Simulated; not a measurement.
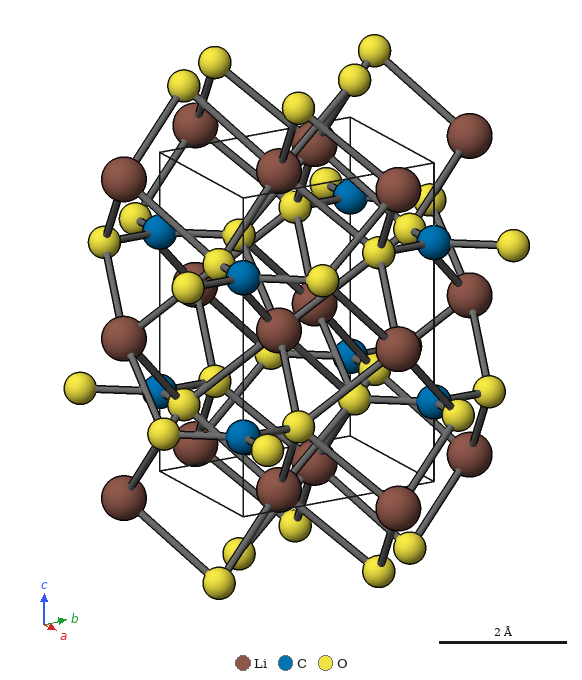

Ball-and-stick representation of a periodic structure, projected slightly off an axis. Thin lines show the conventional unit cell, with boundary atoms drawn in all their periodic places. Bonds that leave the box are completed with the atoms at their other ends.

The lattice constants are a = 4.46 Å, b = 4.46 Å, c = 5.13 Å, α = 90.00°, β = 90.00°, γ = 120.00°.

The composition is Li2CO3.

Q: What space-group symmetry does the structure have?

A: P6_3/mcm (No. 193), with Li on 4d, C on 2a and O on 6g.

Q: What is Li bonded to?

A: Each Li has six O in a distorted octahedral arrangement at about 2.0 Å.

Q: To which atoms is each C bonded?

A: Each C has three O in a trigonal planar arrangement at about 1.3 Å.

The structure comes from a structure as deposited in the Crystallography Open Database. The atoms were relaxed in a fixed cell with DFT, PBE, plane-wave PAW, scalar-relativistic.

At this level of theory the cell isn't at rest (compressed, at 13 GPa), so its distances can differ from those at equilibrium, the more so the softer the solid.

Timing: the run behind this (12 atoms in its input) needed 13 s on one thread of Arm Neoverse V1, with a peak memory of 0.38 GiB. Command: `dft run input.yaml --threads 1 --pin off --max-ram 2560MiB --backend cpu --events-out ev --progress --plain --runs-dir out`. The host was shared, and the program was a development build.
